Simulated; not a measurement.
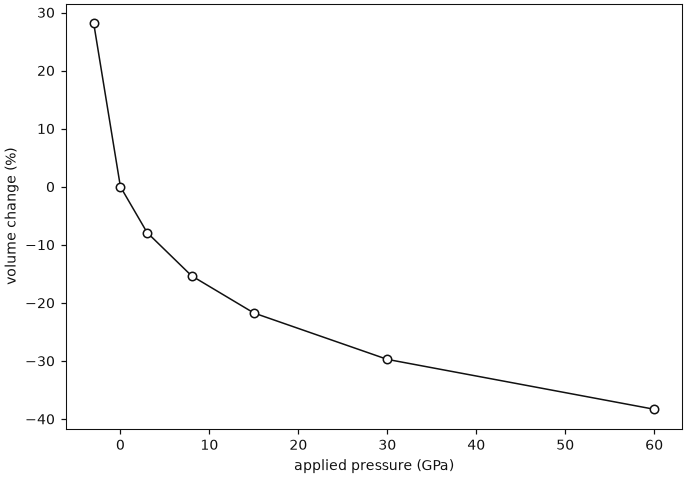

Plotted: volume change against applied pressure for NaHg₂, space group P6/mmm (No. 191).

The given structure:
```xyz
3
Lattice="5.0920 0.0000 0.0000 -2.5460 4.4098 0.0000 0.0000 0.0000 3.2380" Properties=species:S:1:pos:R:3 pbc="T T T"
Na    0.0000    0.0000    0.0000
Hg    0.0000    2.9399    1.6190
Hg    2.5460    1.4699    1.6190
```

Calculation: volume, enthalpy and cell of a crystal along a series of hydrostatic pressures at zero temperature, keeping its symmetry; changes are against the given cell; the k mesh follows the cell and the gap; plane waves with PAW datasets, Γ-centred k mesh; energies extrapolated to zero smearing. Level: r2SCAN, no spin polarisation.

wave cutoff 500 eV; occupations Gaussian; k mesh at zero pressure 12×12×14; smearing width at zero pressure 0.1 eV.

From this curve and the settings, what does the calculation give for the change of a, change of c and enthalpy change at the same points?

The change of a falls from 4.71 % at applied pressure −3 GPa to −12.98 % at 60 GPa. The change of c falls from 16.87 % at applied pressure −3 GPa to −18.55 % at 60 GPa. The enthalpy change rises from −0.49 eV/atom at applied pressure −3 GPa to 6.61 eV/atom at 60 GPa.

```
applied pressure (GPa)  change of a (%)  change of c (%)  enthalpy change (eV/atom)
                    -3             4.71            16.87                      -0.49
                     0             0.00             0.00                       0.00
                     3            -2.06            -3.98                       0.43
                     8            -4.33            -7.50                       1.10
                    15            -6.53           -10.41                       1.96
                    30            -9.43           -14.33                       3.64
                    60           -12.98           -18.55                       6.61
```

Limits of the calculation: far from the equilibrium volume.

Cost: 7 timed runs behind this (inputs of 3 atoms) needed 2.3 to 7.7 min of wall time each (median 3.4 min), on one thread of Arm Neoverse V1 or Intel Xeon Platinum 8259CL (Skylake/Cascade Lake). Of these: r2SCAN cell relaxation, 2.8 min. Launch command: `dft run input.yaml --threads 1 --pin off --max-ram 2560MiB --backend cpu --events-out ev --progress --plain --runs-dir out`. The hosts were shared with other jobs. The program was a development build.
